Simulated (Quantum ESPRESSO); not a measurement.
## A series of single points on TiSeS

System: TiSeS (P3m1, 3 atoms in the cell).
Method: Kohn-Sham DFT of a periodic cell, PBE, SSSP 1.3 efficiency PBE, no spin polarisation (Quantum ESPRESSO 7.5).

The 7 runs differ only in the geometry, by an even scaling of the cell at fixed fractional positions. The structure derives from a Materials Project entry.

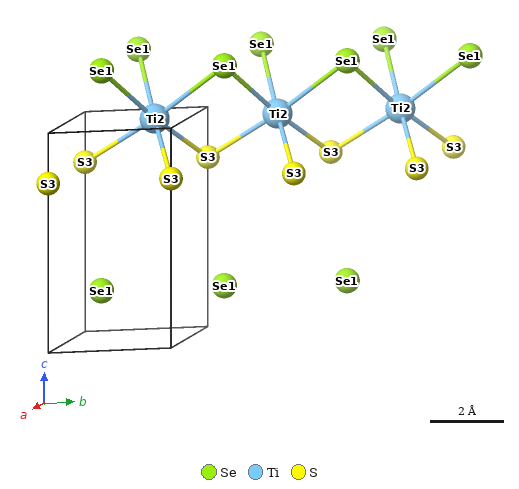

Figure 1. The structure of run 4 (ball-and-stick view of the cell of the calculation, repeated 1 × 3 × 1, seen slightly off an axis; bonded neighbours outside the cell are drawn too; atoms are numbered from 1 in the order of the input).

**Input of run 4**
```
&CONTROL
  calculation = 'scf'
  prefix = 'pwscf'
  outdir = './tmp'
  pseudo_dir = './pseudo'
  tprnfor = .true.
  tstress = .true.
  disk_io = 'nowf'
/
&SYSTEM
  ibrav = 0
  nat = 3
  ntyp = 3
  ecutwfc = 55
  ecutrho = 440
  nbnd = 19
  occupations = 'smearing'
  smearing = 'fd'
  degauss = 0.00367493
/
&ELECTRONS
  conv_thr = 6d-10
  electron_maxstep = 120
  mixing_beta = 0.5
/
ATOMIC_SPECIES
Se    78.9710 Se_pbe_v1.uspp.F.UPF
Ti    47.8670 ti_pbe_v1.4.uspp.F.UPF
S     32.0600 s_pbe_v1.4.uspp.F.UPF
CELL_PARAMETERS angstrom
   3.4882679803    0.0000000000    0.0000000000
  -1.7441339901    3.0209286861    0.0000000000
   0.0000000000    0.0000000000    6.1818937500
ATOMIC_POSITIONS crystal
Se     0.6666666667    0.3333333333    0.2432106800
Ti     0.3333333333    0.6666666667    0.9859768000
S      0.0000000000    0.0000000000    0.7708135100
K_POINTS automatic
9 9 5 0 0 0
```

Command:
```bash
OMP_NUM_THREADS=1 pw.x -in pw.in > pw.out
```

Lattice vectors (Å) and fractional positions of run 4:
```
   3.488268    0.000000    0.000000
  -1.744134    3.020929    0.000000
   0.000000    0.000000    6.181894
Se  0.666667  0.333333  0.243211
Ti  0.333333  0.666667  0.985977
S   0.000000  0.000000  0.770814
```

Run 2 differs from it as follows:
```diff
-   3.4882679803    0.0000000000    0.0000000000
-  -1.7441339901    3.0209286861    0.0000000000
-   0.0000000000    0.0000000000    6.1818937500
+   3.4411234446    0.0000000000    0.0000000000
+  -1.7205617223    2.9801003205    0.0000000000
+   0.0000000000    0.0000000000    6.0983444034
```

**Results, with one run withheld**

```tsv
run	volume per atom (Å³)	free energy per atom, from the lowest run given (meV)	pressure (GPa)
1	20.412	28.55	6.64
2	20.846	?	?
3	21.280	4.24	2.47
4	21.715	0.00	0.68
5	22.149	0.37	−0.94
6	22.583	4.91	−2.40
7	23.017	13.21	−3.71
```

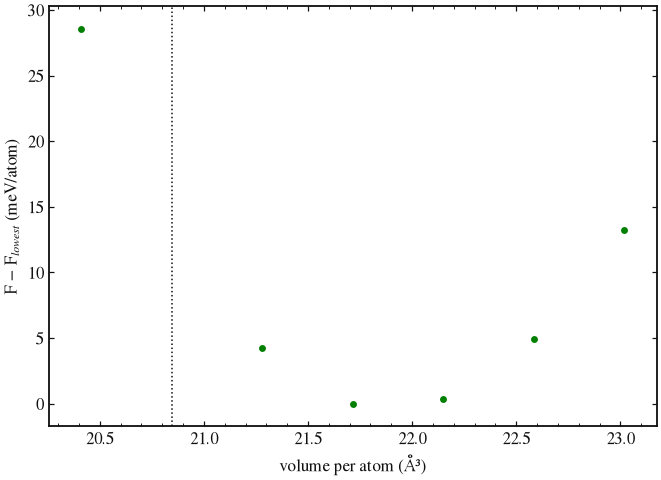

Figure 2. Free energy per atom of the runs given; the dotted line marks run 2.

Estimate the energy of run 2 from the others.

A cubic polynomial in V^(−2/3) (the Birch–Murnaghan form), fitted to the 6 runs given, misses them by under 0.01 meV per atom. With x = V^(−2/3) − 0.12802 Å⁻², it reads F = −0.33469 + 372.17 x + 7.7383e+05 x² + 2.5294e+05 x³ (meV per atom). At run 2 it gives 13.58 meV per atom, and the run itself gives 13.57. The slope of the fit gives a pressure −dF/dV of 4.45 GPa there, and the run prints 4.45 GPa. The fit has its minimum at 21.893 Å³ per atom, where V d²F/dV² gives 82.2 GPa. Cell shape and fractional positions are held, so this is the stiffness under even scaling; the relaxed bulk modulus wasn't computed and can be far lower in a crystal of layers, chains or molecules like this one.

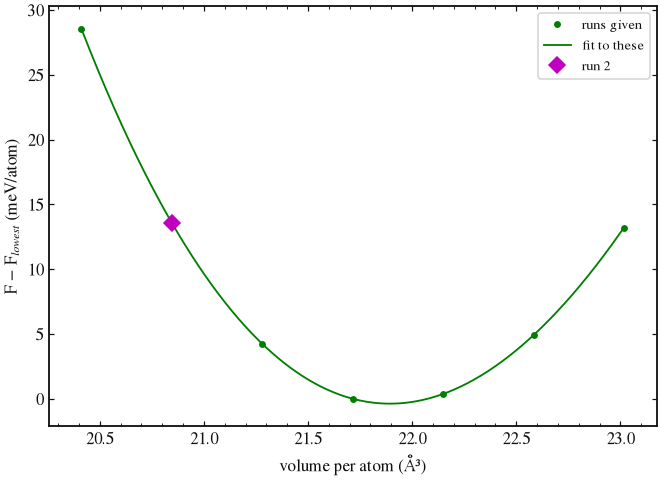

Figure 3. The fit and the withheld run.

**Some lines of the output (run 2)**
```
[...]
     total energy              =    -187.15021750 Ry
     total energy              =    -187.18932038 Ry
     total energy              =    -187.21635485 Ry
     total energy              =    -187.21685410 Ry
     total energy              =    -187.21698549 Ry
     total energy              =    -187.21701190 Ry
     total energy              =    -187.21701760 Ry
     total energy              =    -187.21701819 Ry
     total energy              =    -187.21701821 Ry
     the Fermi energy is     7.6285 ev
!    total energy              =    -187.21701821 Ry
     The total energy is F=E-TS. E is the sum of the following terms:
     Computing stress (Cartesian axis) and pressure
          total   stress  (Ry/bohr**3)                   (kbar)     P=       44.46
```

Notes on the run: negative rho.

Time and hardware: 7 timed runs behind this (PBE single point; inputs of 3 atoms) needed 67 to 75 s of wall time each (median 70 s), on one thread of Arm Neoverse V1. The hosts were shared with other jobs.
